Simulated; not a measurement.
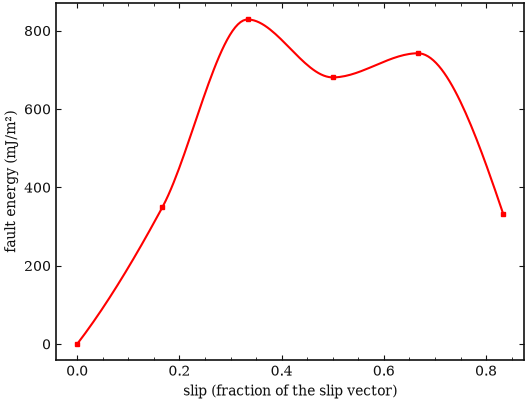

The figure shows the fault energy against slip for Sn, space group Fd-3m (No. 227).

The given structure:
```
CELL_PARAMETERS angstrom
3.32815 -3.32815 0.00000
3.32815 0.00000 -3.32815
6.65630 6.65630 6.65630
ATOMIC_POSITIONS crystal
Sn 0.66667 0.66667 0.54163
Sn 0.00000 0.00000 0.20830
Sn 0.33333 0.33333 0.87497
Sn 0.66667 0.66667 0.79163
Sn 0.00000 0.00000 0.45830
Sn 0.33333 0.33333 0.12497
```

How it was computed, with an electronic-structure code: rigid slide of a crystal across a plane by tilting cell vector c, one fault a cell, unrelaxed, by plane-wave density functional theory with PAW datasets, free energies less that of the undisturbed cell; scalar-relativistic. Level: PBE, no spin polarisation.

wave cutoff 420 eV; k mesh 15×15×5; occupations Gaussian; smearing width 0.15 eV; k shift (0, 0, 0) (mesh steps); start relaxed; height of the cut 0 (fraction of cell vector c); slip vector (1, 1) (multiples of cell vectors a and b).

From this curve and the settings, what does the calculation give for the shear traction at the same points?

The shear traction goes from 0.00 GPa at slip 0.0000 to −4.68 GPa at 0.8333, not monotonically, with a high of 5.09 GPa at 0.1667.

| slip (fraction of the slip vector) | shear traction (GPa) |
| --- | --- |
| 0.0000 | 0.00 |
| 0.1667 | 5.09 |
| 0.3333 | −0.02 |
| 0.5000 | −0.46 |
| 0.6667 | 0.00 |
| 0.8333 | −4.68 |

Time and hardware: 6 of the runs behind this (PBE single point; inputs of 6 atoms) needed 64 s to 3.4 min of wall time each (median 2.7 min), on 2 threads of Intel Xeon at 2.5 GHz (Skylake/Cascade Lake). Launch command: `dft run input.yaml --threads 2 --pin off --max-ram 5120MiB --backend cpu --events-out ev --progress --plain --runs-dir out`. The hosts were shared, and the program was a development build.
